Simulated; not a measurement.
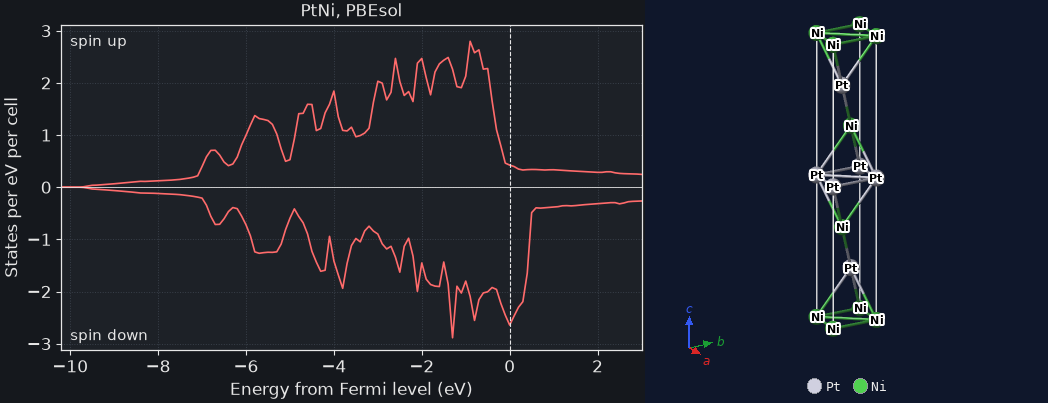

Density of states, beside the structure. Energies are counted from the Fermi level. Spin-down states are drawn negative.

System: PtNi, space group R-3m (No. 166), 2 atoms in the primitive cell.

Space group R-3m:H (No. 166). a = 2.707 Å, b = 2.707 Å, c = 12.689 Å, α = 90.00°, β = 90.00°, γ = 120.00°
| atom | site | symmetry | x | y | z |
| --- | --- | --- | --- | --- | --- |
| Pt | 3b | -3m | 0.6667 | 0.3333 | 0.8333 |
| Ni | 3a | -3m | 0.0000 | 0.0000 | 0.0000 |

Computed with an electronic-structure code: PBEsol, all-electron LAPW, collinear spin, ferromagnetic start, no spin-orbit coupling, 11×11×11 k mesh in the self-consistent step, Fermi-Dirac smearing of 0.05 eV.

### What is the density of states at the Fermi level?

It is a metal. The density of states at the Fermi level is about 2.9 per eV and cell (mean within 0.25 eV), or 1.5 per atom.

### How spin-polarised are the states at the Fermi level?

At the Fermi level spin up gives about 0.48 and spin down about 2.4 states per eV, a polarisation (up − down)/(up + down) of about −0.7.

### Is the cell magnetic? Give the net moment.

The two spin channels differ: the cell has a net moment of 1.0 μB, with spin up in the majority.

The density of states comes from the program's own step for it, whose mesh and broadening can differ from those of the self-consistent step. The run ends ferromagnetic, with 1.03 μB a cell. Spin-orbit coupling is left out, which matters for Pt. The magnetic state is the one that this start led to; another may lie lower. The k mesh is thin for a metal, so its Fermi level is uncertain. The cell is at −7 GPa in this functional. The cell comes from a database of computed structures, and whether it is the stable form of this composition wasn't checked.

Timing: the run behind this (2 atoms in its input) took 78 s of wall time on 2 threads of Arm Neoverse V1, with a peak memory of 0.98 GiB. Command: `dft run input.yaml --threads 2 --pin off --max-ram 6144MiB --backend cpu --events-out ev --progress --plain --runs-dir out`. The host was shared, so the time is rough. The program was a development build.
